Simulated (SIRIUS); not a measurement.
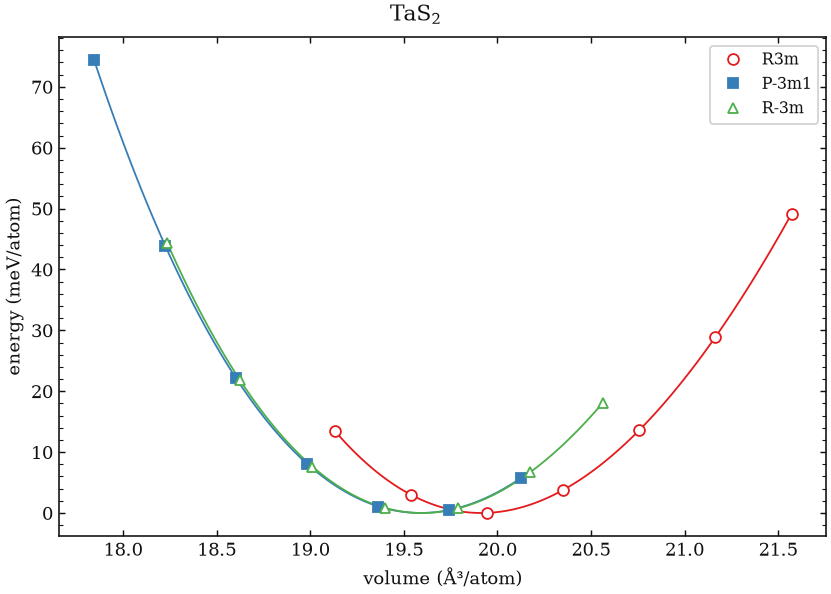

The plot gives the computed energy against volume, with one curve for each structure, for TaS₂. Each energy curve has its own zero, so the curves don't rank the structures.

Method: all-electron LAPW DFT, no spin polarisation; energies at scaled volumes of the given cell, shape and fractions fixed, counted from the fit's minimum, third-order Birch-Murnaghan fit (SIRIUS 7.12.0). Level: PBEsol.

occupations Fermi–Dirac; smearing width 0.05 eV; potentials all electron FP LAPW.

Settings that differ: R3m: k mesh 9×9×9; P-3m1: k mesh 9×9×5; R-3m: k mesh 9×9×9.

Limits of the calculation: the atomic fractions, and in a volume scan the shape, are frozen while scaling, which makes layered, chain and framework solids too stiff.

The computed values:

R3m:
```tsv
volume (Å³/atom)	energy (meV/atom)
19.13	13.54
19.54	3.03
19.94	0.01
20.35	3.77
20.76	13.61
21.16	28.91
21.57	49.16
```

P-3m1:
```tsv
volume (Å³/atom)	energy (meV/atom)
17.85	74.38
18.23	43.90
18.60	22.12
18.98	8.03
19.36	1.06
19.74	0.52
20.12	5.68
```

R-3m:
```tsv
volume (Å³/atom)	energy (meV/atom)
18.23	44.40
18.62	21.90
19.01	7.61
19.40	0.85
19.79	0.76
20.17	6.70
20.56	18.10
```

Timing: 3 timed runs behind this (PBEsol equation of state; inputs of 3 atoms) took 29 to 40 min of wall time each, on one thread of Arm Neoverse V1 or Arm Neoverse V2. The hosts were shared, so the times are rough.
